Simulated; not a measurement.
# Sr2CuO3 (Immm): band structure with PBE

Aim: the band structure of Sr2CuO3 with PBE.

Everything below comes from runs of the program. Logs are shortened: lines on timing, memory, paths and dates and some standing lists are left out, and cuts for length are marked.

**1. Starting point**

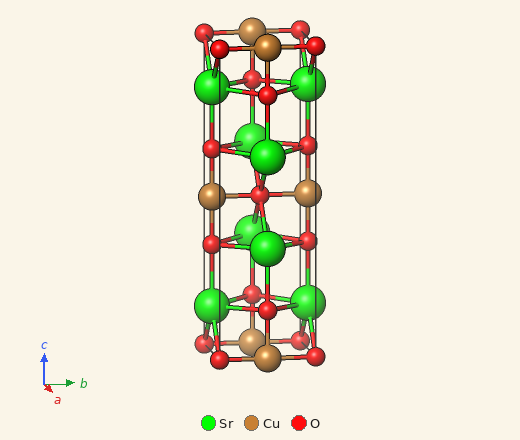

The structure, seen slightly off an axis (strontium green, copper orange, oxygen red).

**2. Band structure, PBE**

File input.yaml:

```yaml
crystal:
  lattice:
    - [-1.7425, 1.956, 6.344]
    - [1.7425, -1.956, 6.344]
    - [1.7425, 1.956, -6.344]
  atoms:
    - { symbol: Sr, position: [0.8524, 0.3524, 0.5] }
    - { symbol: Sr, position: [0.1476, 0.6476, 0.5] }
    - { symbol: Cu, position: [0.5, 0.0, 0.5] }
    - { symbol: O, position: [0.0, 0.0, 0.0] }
    - { symbol: O, position: [0.654, 0.154, 0.5] }
    - { symbol: O, position: [0.346, 0.846, 0.5] }
hamiltonian:
  xc: pbe
  pseudopotentials: { kind: paw, core: large }
kpoints:
  mp_grid: { grid: [10, 10, 10] }
  band_path:
    path:
      - [[0.0, 0.0, 0.0], [-0.2688607619, 0.2688607619, 0.2688607619], [-0.4950950209, 0.4950950209, 0.042626503], [-0.5, 0.5, 0.0], [-0.75, 0.25, 0.25], [-0.5, 0.0, 0.5], [-0.7311392381, -0.2688607619, 0.7311392381], [-0.5, -0.5, 0.5], [0.0, 0.0, 0.0], [-0.2737657411, 0.2737657411, -0.2737657411], [-0.5, 0.0, 0.0], [-0.75, 0.25, 0.25]]
      - [[-0.5049049791, 0.5049049791, -0.042626503], [-0.2737657411, 0.2737657411, -0.2737657411]]
      - [[-0.7262342589, -0.2737657411, 0.2737657411], [-0.5, -0.5, 0.5]]
    npoints: 14
scf:
  occupations: { method: fermi_dirac, width: 0.05 }
  n_extra_bands: 15
output:
  forces: true
  stress: true
  eigenvalues: true
  fatbands: false
```

Potentials or basis: built-in PAW.

Run with:

```console
> dft run input.yaml --threads 2 --pin off --max-ram 5120MiB --backend cpu --events-out ev --progress --plain --runs-dir out
```

The program printed:

```text
Warning: of Sr, Cu the run reads no dataset of the core that `hamiltonian.pseudopotentials.core` asks for: this build lists none beside the file that it uses, or the input names that file
Warning: RAYON_NUM_THREADS=2 ignored (pool sized by the plan → 2); use --threads N
basis.fft_grid_basis auto: the FFT boxes are laid along the combinations [[1, 0, 1], [0, 1, 1], [0, 0, 1]] of the cell's own vectors, 3.912, 3.485 and 6.864 Å long. The dense box has 27×24×48 points. Along the cell's own vectors, as sized, it would have 48×48×48, 3.56 times as many. Of the 8 symmetry operations that the crystal satisfies within crystal.symmetry.tolerance (time reversal apart; of a slab, those that keep its plane) the dense box along the cell's own vectors carries 8, and the one as laid loses 6 of those. basis.fft_grid_basis: typed keeps the cell's own vectors: state it where this run's energies or levels are differenced outside the engine with another run's, or held beside a run that keeps those vectors.
scf.n_extra_bands = 15 over 29 filled bands (N_el = 57.0): the run solves 44 bands
Engine: dft, aarch64-unknown-linux-gnu
Pseudopotentials: kind: paw
Pseudopotential: Sr, paw, valence charge 10, recommended cutoff 420 eV (normal), Sr.paw
Pseudopotential: Cu, paw, valence charge 19, recommended cutoff 420 eV (normal), Cu.paw
Pseudopotential: O, paw, valence charge 6, recommended cutoff 420 eV (normal), O.paw
Functional definition: PBE
  parameter kappa = 0.804
  parameter beta = 0.06672455060314922
  exchange = pbe_x(kappa = kappa, mu = beta*pi^2/3)
  correlation = pbe_c(beta = beta)
Crystal: 6 atoms, lattice volume = 86.490 Å³
Basis set: ecut = 420 eV, 1699 PW (Γ), FFT grids on a1+a3, a2+a3, a3, exchange–correlation on 54×48×96 points (8 copies of the dense FFT grid, shifted against one another)
Bands: 44, of which v1, the nominal top of the filled ones, is band 29 counted from 1 (28 counted from 0)
Symmetry: 8 space group operations
Space group: Immm (ITA 71), of the structure as read, at distance tolerance 4.4e-5 Å
k-points: 171 of 1000
Non-local potential: Sr, projectors of the file, l = 0: 3, l = 1: 2, l = 2: 2
Non-local potential: Cu, projectors of the file, l = 0: 3, l = 1: 2, l = 2: 3, l = 3: 1
Non-local potential: O, projectors of the file, l = 0: 2, l = 1: 2, l = 2: 1
PAW form: soft (Blöchl's): semilocal exchange-correlation on the pseudo side does not see the compensation charge
PAW one-centre angular grid: Sr, 110 points (default); XC on 64 Gauss nodes
PAW one-centre angular grid: Cu, 590 points (default); XC on 64 Gauss nodes
PAW one-centre angular grid: O, 110 points (default); XC on 64 Gauss nodes
Initial density: superposition of atomic densities (neutral atoms: chi_scale 0, normalization atom), corrected by the library's trained network
Initial wavefunctions: pseudopotential atomic-orbital guess
Functional: x = pbe(κ = 0.804, μ = 0.2195149727645171), c = pbe(β = 0.06672455060314922)
SCF iter   1: F=—  HF=-15420.943538 eV  |F-HF|=—  |Δ(HF+E_count)|=         —  Δρ=1.96e-3  dr2=2.50e-3  ethr=1.77e-3  ⟨swp⟩=7.7  Hψ=38466  notcnv=0  defer=514
preconditioner: auto → Resta (q_TF=auto, 2.545 Å⁻¹)  ε∞=3.9  [insulator: Δε(μ)=0.356 eV  Ē_g=15.844 eV  σ=0.050 eV  W_gap=0.94  n_scr=24 (ndim 8)  ℏωp=26.8 eV  f_vac=0.010  D(μ)=0.09/eV (n_scr^D=0)  ε∞_Penn≈3.9]
SCF iter   2: F=—  HF=-15420.948063 eV  |F-HF|=—  |Δ(HF+E_count)|=   4.52e-3  Δρ=1.33e-3  dr2=1.20e-3  ethr=4.39e-6  ⟨swp⟩=3.5  Hψ=15993  notcnv=0  defer=1108
SCF iter   3: F=—  HF=-15420.948055 eV  |F-HF|=—  |Δ(HF+E_count)|=   8.01e-6  Δρ=6.48e-4  dr2=3.21e-4  ethr=2.10e-6  ⟨swp⟩=2.1  Hψ=8323  notcnv=0  defer=1108
SCF iter   4: F=—  HF=-15420.948105 eV  |F-HF|=—  |Δ(HF+E_count)|=   5.09e-5  Δρ=2.32e-4  dr2=3.42e-5  ethr=5.63e-7  ⟨swp⟩=2.0  Hψ=8357  notcnv=0  defer=1108
SCF iter   5: F=—  HF=-15420.947992 eV  |F-HF|=—  |Δ(HF+E_count)|=   1.14e-4  Δρ=9.81e-5  dr2=6.63e-6  ethr=6.01e-8  ⟨swp⟩=2.0  Hψ=11005  notcnv=0  defer=1108
SCF iter   6: F=—  HF=-15420.947992 eV  |F-HF|=—  |Δ(HF+E_count)|=   2.51e-7  Δρ=3.21e-5  dr2=9.23e-7  ethr=1.16e-8  ⟨swp⟩=2.5  Hψ=9808  notcnv=0  defer=1108
SCF iter   7: F=—  HF=-15420.947992 eV  |F-HF|=—  |Δ(HF+E_count)|=   1.45e-8  Δρ=1.06e-5  dr2=1.30e-7  ethr=1.62e-9  ⟨swp⟩=2.4  Hψ=8528  notcnv=0  defer=1108
SCF iter   8: F=-15420.947992 eV  HF=-15420.947992 eV  |F-HF|=1.69e-8  |Δ(HF+E_count)|=   1.86e-8  Δρ=4.01e-6  dr2=2.00e-8  ethr=1.75e-10  ⟨swp⟩=10.7  Hψ=36249  notcnv=0
SCF 1 converged in 8 iterations: F = -15420.947992 eV  dr2 = 2.00e-8
NSCF: frozen V_eff on 185 k-points
SCF converged after 8 iterations
Free energy (F): -15420.947992 eV
Harris-Foulkes:  -15420.947992 eV  (|F-HF|=1.69e-8)
Internal energy: -15420.946634 eV  (E = F + TS)
E sigma→0 (E₀):  -15420.947313 eV
Entropy (-TS):   -0.001357 eV (-0.226 meV/atom)
Fermi energy:    10.464097 eV
--- Per-component energies (eV) ---
  E_band       = -566.407305
  E_kinetic    = 1319.077882
  E_local      = -8069.405548  (includes V_loc(G=0)·N_el)
  E_nonlocal   = 936.448039
  E_hartree    = 3303.787198
  E_xc         = -661.537777
  E_vxc        = -727.406677  (∫ρ·V_xc dr)
  E_paw        = -7522.204322  (= ΣΔE_a)
  E_vpaw       = -632.693626  (= ΣTr[D̂ρ^β])
  E_aug_tail   = 0.007652  (compensation charges beyond the density's cutoff)
  E_ewald      = -4727.119759
  E_smearing   = -0.001357  (= −TS)
  E_closure    = 0.000000  (closes the sum)
  Σ components = -15420.947992   (vs F -15420.947992, Δ=0.00e0)
--- Forces (eV/Å), atoms counted from 1 ---
  atom   1  Sr     0.00000000     0.00000000     0.11614535
  atom   2  Sr     0.00000000    -0.00000000    -0.11614535
  atom   3  Cu     0.00000000     0.00000000     0.00000000
  atom   4  O      0.00000000     0.00000000     0.00000000
  atom   5  O      0.00000000     0.00000000     0.16734779
  atom   6  O      0.00000000    -0.00000000    -0.16734779
  max |Σ_I F_I| component: 5.55e-17 eV/Å
--- Stress (GPa, compression-positive) ---
        3.221424      -0.000000       0.000000
       -0.000000       4.027422       0.000000
        0.000000       0.000000       2.095345
  P = ⅓ Tr σ = 3.1147 GPa (31.147 kbar)
--- Band table (eV; the first three rows and the last of 171) ---
  k-point 0: bands = ["-102.5077", "-59.9561", "-59.9503", "-59.7200", "-23.3966", "-23.2978", "-8.0827", "-7.1502", "-6.9497", "-5.4702", "-5.2966", "-5.1816", "-5.0842", "-5.0347", "-4.8563", "5.6097", "6.0016", "6.4622", "6.8612", "7.0474", "7.1408", "7.4175", "7.5586", "8.3547", "8.5202", "8.6912", "8.8646", "8.9895", "9.0718", "12.0690", "13.5395", "14.2520", "15.9540", "15.9861", "16.4831", "17.0256", "17.4855", "17.5936", "18.1081", "18.5430", "19.6544", "20.9806", "22.2444", "22.6677"]
  k-point 1: bands = ["-102.5077", "-59.9560", "-59.9503", "-59.7201", "-23.3836", "-23.2925", "-8.0501", "-7.2765", "-7.1018", "-5.4234", "-5.3030", "-5.1832", "-4.9885", "-4.9410", "-4.8350", "5.5047", "5.7750", "6.2251", "6.9527", "6.9550", "6.9591", "7.2621", "7.7987", "8.2338", "8.4554", "8.5089", "8.7541", "8.9533", "9.4385", "12.4135", "13.8849", "14.6727", "15.9379", "16.2960", "16.7304", "17.0045", "17.3262", "17.8852", "18.4966", "18.8372", "19.6055", "21.0304", "21.1821", "23.3247"]
  k-point 2: bands = ["-102.5077", "-59.9561", "-59.9503", "-59.7203", "-23.3496", "-23.2792", "-7.9900", "-7.4209", "-7.3015", "-5.5209", "-5.4131", "-5.1880", "-4.8458", "-4.8097", "-4.7387", "5.0227", "5.6135", "5.8860", "6.5597", "6.7856", "7.0558", "7.2736", "7.5457", "8.2825", "8.4330", "8.5490", "8.6522", "8.8202", "10.1309", "13.1387", "14.6084", "15.2593", "15.9671", "16.3691", "16.9988", "17.3060", "17.9489", "18.0035", "18.9273", "19.5323", "20.0655", "20.4204", "21.5010", "22.9752"]
  k-point 170: bands = ["-102.5077", "-59.9560", "-59.9503", "-59.7200", "-23.3765", "-23.3184", "-8.2100", "-7.0496", "-6.7000", "-5.4974", "-5.4047", "-5.2676", "-5.2249", "-5.0386", "-4.7397", "5.6218", "6.0388", "6.8121", "6.8351", "7.0291", "7.1234", "7.4464", "7.5589", "7.7326", "8.3687", "8.4542", "8.9963", "9.0688", "9.1974", "12.7093", "14.2328", "14.3113", "15.2900", "15.5756", "16.0116", "17.5518", "17.6578", "18.4370", "18.4722", "18.6075", "18.9542", "20.2792", "22.0150", "22.2062"]
```

Run time: 29 s. Hardware: 2 threads of Arm Neoverse V1, shared host; peak memory 0.68 GiB.

Results:

| Property | Result |
| --- | --- |
| Free energy | -15420.9480 eV |
| Pressure | 3.1 GPa |
| Largest force | 0.167 eV/Å |
| Band gap on the k mesh | none (metal or under the smearing width) |

Forces on the atoms (eV/Å):
```
Sr   0.000  0.000  0.116
Sr   0.000  0.000 -0.116
Cu   0.000  0.000  0.000
O    0.000  0.000  0.000
O    0.000  0.000  0.167
O    0.000  0.000 -0.167
```

Levels at the corners of the path, in eV from the Fermi level:
```
point  band 25  band 26  band 27  band 28  band 29  band 30  band 31  band 32
    Γ    -1.94    -1.77    -1.60    -1.47    -1.39     1.60     3.08     3.79
    X    -2.44    -2.05    -2.04    -1.95    -1.13     3.40     5.12     5.47
    L    -2.07    -1.55    -1.51    -1.34     0.77     1.20     4.30     4.83
    T    -2.07    -1.52    -1.50    -1.33     0.81     1.11     4.27     4.83
    W    -1.88    -1.64    -1.49    -1.33     0.78     1.18     3.85     5.43
    R    -2.44    -2.07    -1.96    -1.95    -1.15     3.40     5.24     5.38
   X1    -2.44    -2.05    -2.04    -1.95    -1.13     3.40     5.12     5.47
    Z    -2.10    -2.01    -1.47    -1.40    -1.27     2.25     3.77     3.85
    Γ    -1.94    -1.77    -1.60    -1.47    -1.39     1.60     3.08     3.79
    Y    -2.08    -1.64    -1.42    -1.37     0.67     4.39     4.57     5.20
    S    -2.11    -1.66    -1.40    -1.34     0.70     4.41     4.71     5.09
    W    -1.88    -1.64    -1.49    -1.33     0.78     1.18     3.85     5.43
   L1    -2.07    -1.55    -1.51    -1.34     0.77     1.20     4.30     4.83
    Y    -2.08    -1.64    -1.42    -1.37     0.67     4.39     4.57     5.20
   Y1    -2.08    -1.64    -1.42    -1.37     0.67     4.39     4.57     5.20
    Z    -2.10    -2.01    -1.47    -1.40    -1.27     2.25     3.77     3.85
```

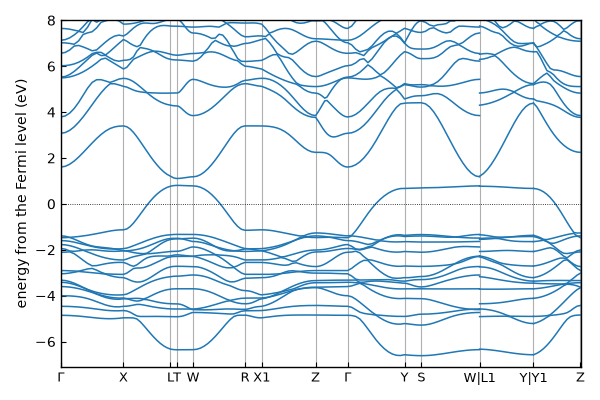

Bands along the path. Deeper bands lie below the picture.

Caveat: the pressure holds a Pulay correction of +0.4 GPa for the finite cutoff; an odd number of electrons without spin polarisation forces a metal; a magnetic or distorted state may lie lower; the run has no spin polarisation, though such a crystal can be magnetic; semilocal functionals often make such compounds metallic where correlation or magnetic order opens a gap, which also shifts bond lengths.
